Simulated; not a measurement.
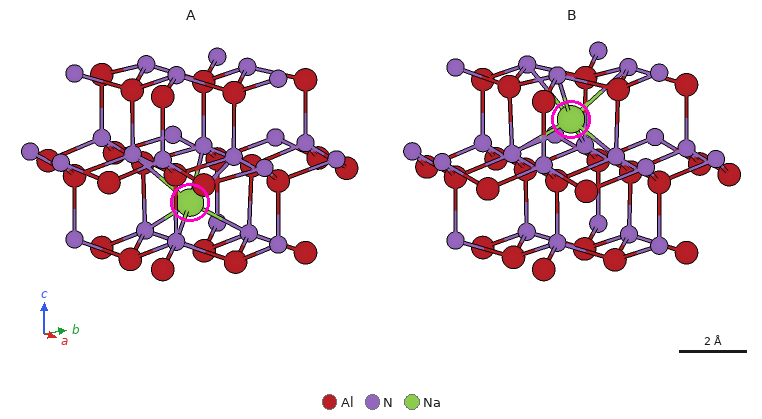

The two relaxed end points of a path for a defect cell of composition NaAl16N16 (cell charge +1) (33 atoms in the cell). A ball-and-stick model of the atoms within 4.9 Å of the middle of the path, seen slightly off an axis. The moving atom is ringed, with any periodic copies. Bonds to atoms that aren't drawn are left out.

All numbers below come from DFT PBE, scalar-relativistic, plane waves, PAW.

Settings: plane-wave cutoff 420 eV; k-point mesh 2 × 2 × 2; Gaussian smearing 0.02 eV; 5 movable images; climbing image.

What barrier does the band find between them, and by what path?

The two ends have the same energy, and the highest point, image 3, lies 3.28 eV above the start. The Na atom travels furthest, 2.51 Å from end to end, along +c, on a straight line. At the highest image its nearest neighbour (N) is 1.93 Å away, against 2.09 Å at the start, and the surrounding atoms stand up to 0.14 Å off the mean of their end positions. The band converged in 5 iterations, with a climbing image at the top.

Energies of the converged images:

| image | path (Å) | E (eV) |
| --- | --- | --- |
| 0 | 0.00 | 0.000 |
| 1 | 0.44 | 0.799 |
| 2 | 0.89 | 2.443 |
| 3 | 1.33 | 3.279 |
| 4 | 1.78 | 2.404 |
| 5 | 2.22 | 0.741 |
| 6 | 2.67 | 0.000 |

The geometry at the top of the path:

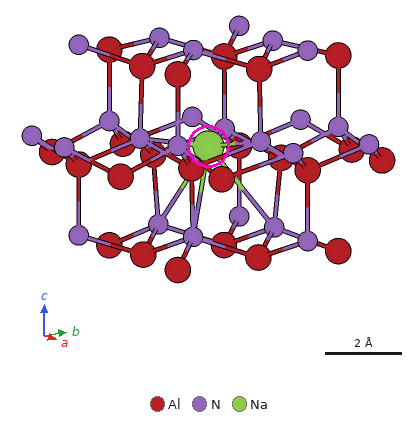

Limits of the set-up: the periodic images lie only 6.3 Å apart, so the values are limited by the cell's size; the cell is charged, on a uniform background, and energies carry no finite-size correction.

The run took 2.1 min on 4 threads of Intel(R) Xeon(R) Platinum 8488C (Sapphire Rapids), with other jobs on the host, peak memory 2.1 GiB.
